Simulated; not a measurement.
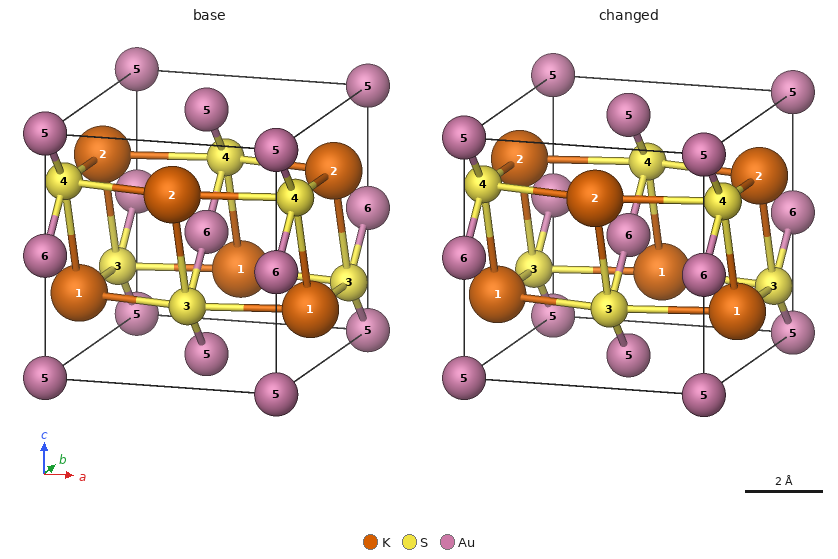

Left: a symmetric starting cell of KAuS. Right: the same structure after one change, at the same scale. A ball-and-stick model of the conventional cell (2 times the calculation's cell), seen slightly off an axis. Lengths and directions refer to the drawn axes.

All numbers below come from DFT PBE, scalar-relativistic, plane waves, PAW. Set-up: plane-wave cutoff 420 eV; k-point mesh 6 × 6 × 4; occupations gaussian; smearing width 0.02 eV; no spin polarisation.

What was changed?

Answer. The cell is strained by +3.7 % along a, −1.7 % along c, −2.9 % along b (volume −0.9 %) and atoms are displaced by 0.04 Å relative to the cell: K2 0.02 Å along −b, S3 0.04 Å along −b. No relaxation follows. The starting cell wasn't computed here and needn't be at equilibrium, so the pressure needn't be due to the change alone.

And its effect?

Answer. The pressure is 3.3 GPa (not all of it need come from the change, since the unchanged cell can be under pressure at this level too). The principal stresses (compression positive) are 5.1 GPa along b, 4.6 GPa along c, 0.1 GPa along a. The largest forces, 0.59 eV/Å, act on S3 and S4; on S3 it points along −b. The forces point along the displacements, not back (cosine 0.86). Near-neighbour distances before and after: K–S 3.289 → 3.126 Å, K–S 3.215 → 3.341 Å, K–S 3.508 → 3.436 Å, Au–S 2.307 → 2.286 Å. The space group stays Cmcm (No. 63).

Time and hardware: the PBE single point behind this (6 atoms in its input) needed 16 s of wall time on one thread (processor not recorded). The program was a development build.
